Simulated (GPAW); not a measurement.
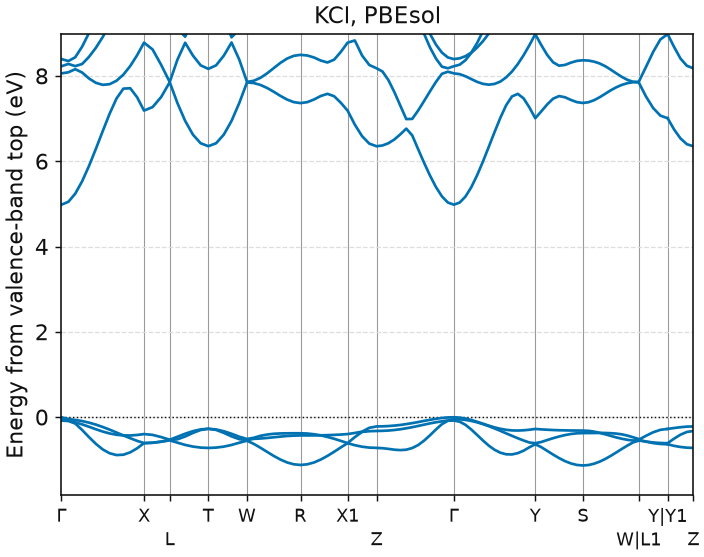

Band structure. Energies are counted from the top of the valence band.

This input was run:

```python
from ase import Atoms
from ase.dft.bandgap import bandgap
from ase.io import write
from ase.units import GPa
from gpaw import GPAW, PW, setup_paths

setup_paths.insert(0, '.')

atoms = Atoms(['K', 'Cl'],
              cell=[[-0.0629294, 3.14647, 3.14647],
                    [3.14647, -0.0629294, 3.14647],
                    [3.0835406, 3.0835406, 0.0]],
              scaled_positions=[[0.0, 0.0, 0.0],
                                [0.5, 0.5, 0.5]],
              pbc=True)

calc = GPAW(mode=PW(600),
            xc='PBEsol',
            kpts={'size': (7, 7, 7), 'gamma': True},
            occupations={'name': 'fermi-dirac', 'width': 0.05},
            nbands=16,
            convergence={'density': 1e-05, 'energy': 1e-05},
            maxiter=150,
            txt='gpaw.txt')
atoms.calc = calc
energy = atoms.get_potential_energy()
forces = atoms.get_forces()
stress = atoms.get_stress()
calc.write('gs.gpw')
write('result.traj', atoms)
print(f'Energy: {energy:.6f} eV')
print('Forces (eV/A):')
print(forces.round(4))
print('Stress (GPa):', (stress / GPa).round(3))
print('Fermi level:', round(calc.get_fermi_level(), 4), 'eV')
print(f'Gap: {bandgap(calc)[0]:.4f} eV, direct: {bandgap(calc, direct=True)[0]:.4f} eV')

path = atoms.cell.bandpath('GXLTWRX1ZGYSW,L1Y,Y1Z', npoints=100, eps=1e-4)
bs_calc = calc.fixed_density(kpts=path, symmetry='off', nbands=29,
                             convergence={'bands': 'CBM+6.0', 'eigenstates': 1e-6}, txt='bands.txt')
bs = bs_calc.band_structure()
bs.write('bs.json')
print(f'Gap on the path: {bandgap(bs_calc)[0]:.4f} eV')
```

System: KCl, space group Immm, 2 atoms in the primitive cell.

GPAW 26.7.0; PBEsol, PAW data sets generated in the run's folder for this functional, no spin polarisation, no spin-orbit coupling, 7×7×7 k mesh, 600 eV cutoff, Fermi-Dirac smearing of 0.05 eV.

Metal, semiconductor or insulator, and what is the gap?

Answer. An insulator. The gap along this path is 4.99 eV and direct: both edges lie at Γ.

What are the direct gaps at W, L and Y?

Answer. The direct gaps are 8.36 eV at W, 8.38 eV at L and 7.29 eV at Y.

How many bands meet at the valence-band top?

Answer. The top valence level at Γ is a single band, not degenerate (spin aside). The next level lies only 0.04 eV lower.

How much do the top valence band and the lowest conduction band disperse along the path?

Answer. The top valence band spans 0.5 eV and the lowest conduction band 2.9 eV.

The cell is under a strain of −4 % (shear xy). LDA, GGA and most meta-GGA functionals understate gaps. In reduced coordinates of the cell that was run, X is (−0.37, −0.37, −0.74), L is (−0.49, −0.25, −0.74), T is (−0.5, 0, −0.5), W is (−0.25, 0.25, −0.5), R is (0, 0, −0.5), X1 is (0.37, 0.37, −0.26), Z is (0.5, 0.5, 0), Y is (−0.38, 0.38, 0), S is (0, 0.5, 0), L1 is (−0.51, 0.25, −0.26) and Y1 is (0.38, 0.62, 0).

Cost: the PBEsol band structure behind this (2 atoms in its input) took 2.6 min of wall time on one thread of AMD EPYC 7R43 (Zen 3). The host was shared with other jobs.
